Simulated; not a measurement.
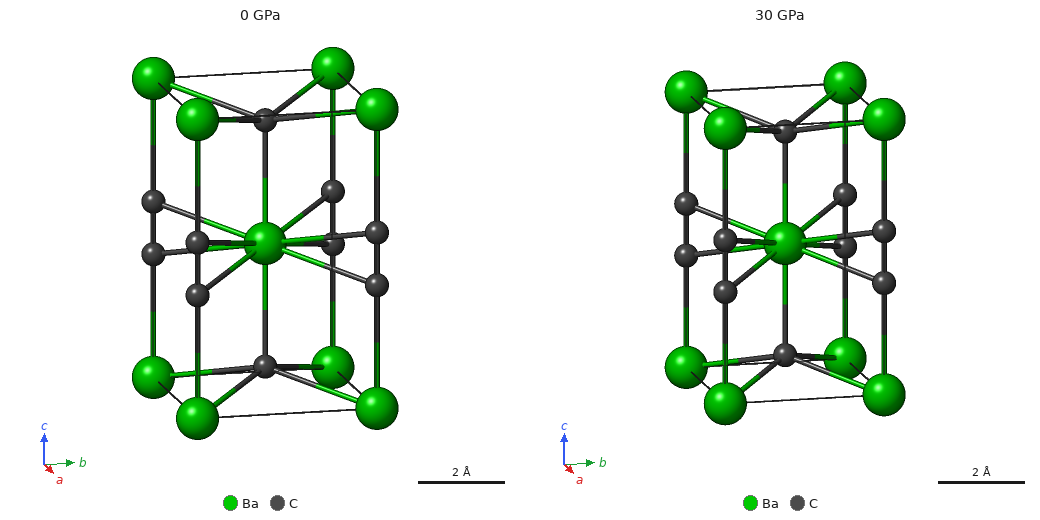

BaC₂, space group I4/mmm (No. 139), relaxed (cell and atoms) under a series of hydrostatic pressures; the conventional cell is drawn at the lowest and the highest, to one scale (sticks follow a distance rule). The start was a structure listed in the Materials Project. It needn't be the stable form of this composition.

Alike in all runs: unnamed code; functional PBEsol; potentials built-in PAW; cutoff 420 eV; k mesh 9 × 9 × 9 on the run's cell of 3 atoms; occupations fermi-dirac, width 0.05 eV; no spin polarisation; no spin-orbit coupling.

| pressure (GPa) | volume (Å³/atom) | a (Å) | c (Å) |
| --- | --- | --- | --- |
| 0.0 | 22.247 | 4.315 | 7.170 |
| 2.0 | 21.348 | 4.246 | 7.105 |
| 5.0 | ? | ? | ? |
| 10.0 | 19.014 | 4.064 | 6.908 |
| 20.0 | 17.272 | 3.922 | 6.738 |
| 30.0 | 16.053 | 3.819 | 6.604 |

> Fit a third-order Birch-Murnaghan equation to the rows given and use it to fill in the volume that is left out.

The fit gives V0 = 22.22 Å³/atom, B0 = 47 GPa and B0′ = 4.2, which puts the volume at 5.0 GPa at 20.32 Å³/atom. The run gave volume 20.304 Å³/atom; a 4.166 Å; c 7.021 Å.

> Which axis yields most up to 30 GPa?

The a axis: a −11.5 %, c −7.9 %, against −27.8 % in volume.

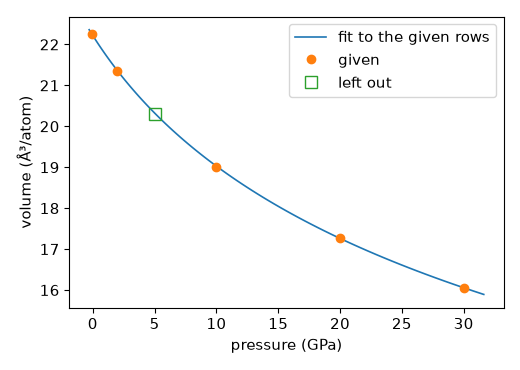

Volume against pressure, with the fit. The structure was kept in its own symmetry, so a change to another phase within this range wouldn't be seen. The gaps aren't listed, since this mesh can miss the band edges.

Caveat: the plane-wave basis is chosen anew once the cell has moved, so the energies of steps on either side of that aren't comparable.

Cost: 6 timed runs behind this (PBEsol cell relaxation; inputs of 3 atoms) took 12 to 15 s of wall time each (median 14 s), on 2 threads of Intel Xeon 6975P-C (Granite Rapids). Launch command: `dft run input.yaml --threads 2 --pin off --max-ram 5632MiB --backend cpu --events-out ev --progress --plain --runs-dir out`. The hosts were shared, so the times are rough. The program was a development build.
